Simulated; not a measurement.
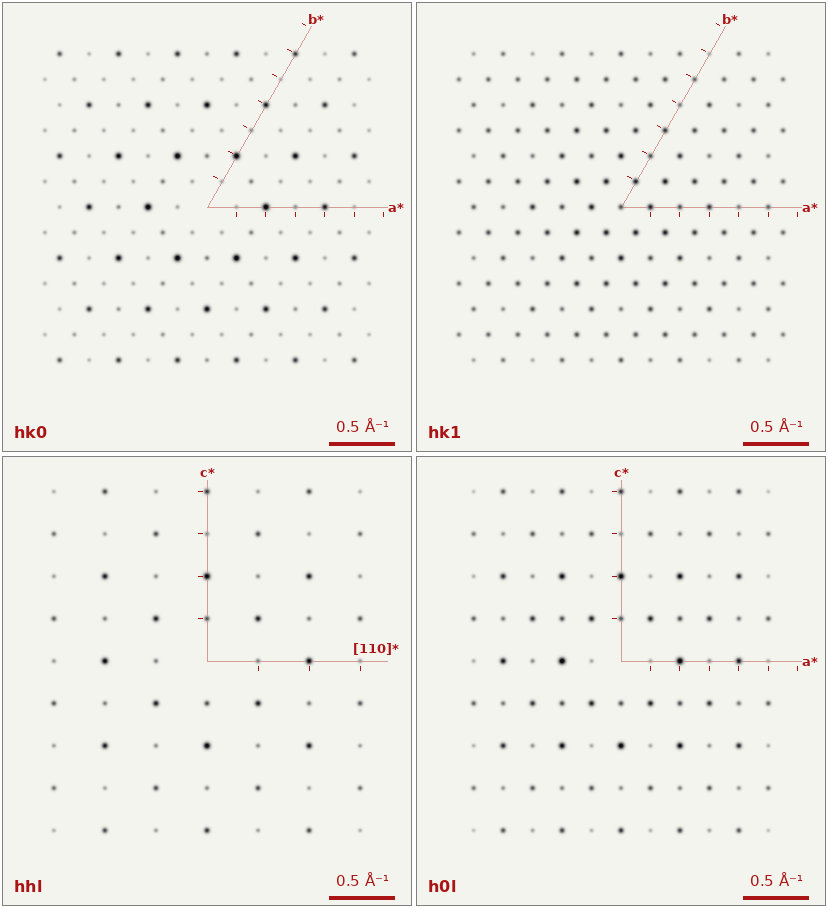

Four undistorted layers of reciprocal space, calculated for a single crystal (X-rays, kinematic |F|², B = 0.5 Å²). Tick marks count the reciprocal lattice steps of the conventional cell along each axis.

The compound is YCo3B2. Structure: the input geometry of an electronic-structure calculation (not necessarily at equilibrium).

Question: Read the reciprocal cell and give the direct cell.

Answer: a* = 0.230, b* = 0.230, c* = 0.331 Å⁻¹, γ* = 60°; the cell is hexagonal with a = 5.02 Å, c = 3.02 Å (hexagonal axes).

Question: Which reflection conditions do the layers show?

Answer: Reflections are present only under these conditions. hkl: no condition; hk0: no condition; h0l: no condition; hhl: no condition; 00l: no condition. The lattice is primitive (P).

Question: Which space groups fit?

Answer: The intensities have Laue symmetry 6/mmm (the hk0 layer shows 6mm, hk1 shows 6mm). With these conditions the candidates are P622 (No. 177), P6mm (No. 183), P-6m2 (No. 187), P-62m (No. 189), P6/mmm (No. 191). Diffraction geometry alone does not choose among them; the structure has P6/mmm.

The calculation behind this (6 atoms in its input) took 2 s (wall time) on 2 threads (processor not recorded). The program was a development build.
